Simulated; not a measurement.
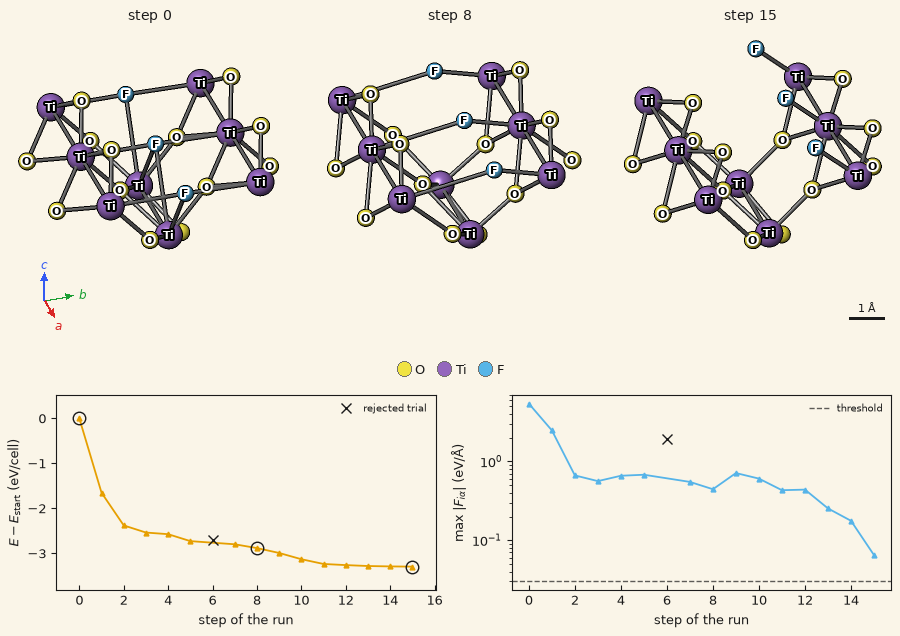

Frames of a constrained relaxation of a slab of composition Ti4O8F (cut from the P4_2/mnm phase), marked on the history of the run. Style: ball-and-stick. Shown: the atoms within 4.2 Å of the atom that moves most (axes of the 3 × 2 repeat of the cell, outlined in the plane, without the vacuum), from a free direction.

Case: F put at a hollow Ti-Ti site. The slab is the (1 0 0) face of TiO2 with F on it. 6 atoms are held fixed.

The calculation used DFT PBEsol, scalar-relativistic, plane waves, PAW.

Input file:
```yaml
crystal:
  lattice:
    - [2.9389940238, 0.0, 0.0]
    - [0.0, 4.5912476139, 0.0]
    - [0.0, 0.0, 27.6826117198]
  atoms:
    - { symbol: O, position: [0.5, 0.1955612559, 0.3070519533] }
    - { symbol: Ti, position: [0.0, 0.0, 0.3394863984] }
    - { symbol: O, position: [0.5, 0.8044387441, 0.3719208434] }
    - { symbol: O, position: [0.0, 0.3044387441, 0.3899785149] }
    - { symbol: Ti, position: [0.5, 0.5, 0.42241296] }
    - { symbol: O, position: [0.0, 0.6955612559, 0.454847405] }
    - { symbol: O, position: [0.5, 0.1927912846, 0.4742703105] }
    - { symbol: Ti, position: [0.0, 0.0103974764, 0.5065547088] }
    - { symbol: O, position: [0.5, 0.7861443032, 0.5378826597] }
    - { symbol: O, position: [0.0, 0.2639902788, 0.5588351083] }
    - { symbol: Ti, position: [0.5, 0.5218187126, 0.5874381582] }
    - { symbol: O, position: [0.0, 0.6278350139, 0.6229972303] }
    - { symbol: F, position: [0.5, 1.0218187126, 0.5883184215], spin: 1.0 }
basis:
  ecutwfc: 420
kpoints:
  mp_grid: { grid: [9, 6, 1] }
hamiltonian:
  xc: pbesol
scf:
  occupations: { method: gaussian, width: 0.05 }
output:
  forces: true
  eigenvalues: true
  populations: true
  write_density: true
  write_potential: true
  elf: true
  volumetric_format: npy
magnetization:
  spin_polarized: true
relax:
  adjacent_minimum: "off"
  f_tol: 0.03
  max_steps: 70
  constraints: [{ sites: [0, 1, 2, 3, 4, 5] }]
efield:
  axis: 3
  dipole_correction: true
  ramp_width: 0.04
```

Launched with:
```bash
dft run input.yaml --threads 2 --pin off --max-ram 5120MiB --backend cpu --events-out ev --progress --plain --runs-dir out
```

### What happens along the run?

The run was cut off at its time limit before it had confirmed the relaxation, so the last structure need not be the relaxed one. The energy falls by 3.293 eV per cell of the calculation in 14 accepted moves (15 points after the start). Largest force component: 5.4 eV/Å at the start, 0.065 eV/Å at the end. The line search rejected the trial step at point 6 of the run, counted from 0. The largest move is that of F13, 1.67 Å at 34° to the normal (+c side). Largest moves by element: F 1.67 Å, O 0.38 Å, Ti 0.24 Å. The cell stays as it was. Among the contacts that change: Ti8–F13 2.699 → 4.003 Å, Ti11–F13 2.296 → 3.504 Å, Ti11–F13 (another image) 2.296 → 1.758 Å, O9–Ti11 1.832 → 2.127 Å. Bonds break, among them: Ti11–F13 (2.30 → 3.50 Å). Among the angles between lasting bonds that change: Ti8–O9–Ti8 95.0° → 100.1°, Ti8–O10–Ti11 131.6° → 134.8°, Ti8–O9–Ti11 131.9° → 129.2°. From step 0 to 8: F13 moves most (0.80 Å), energy −2.881 eV per cell of the calculation. From step 8 to 15: F13 moves most (0.92 Å), energy −0.412 eV per cell of the calculation.

Limits of the set-up: the periodic images lie only 2.9 Å apart, so the values are limited by the cell's size.
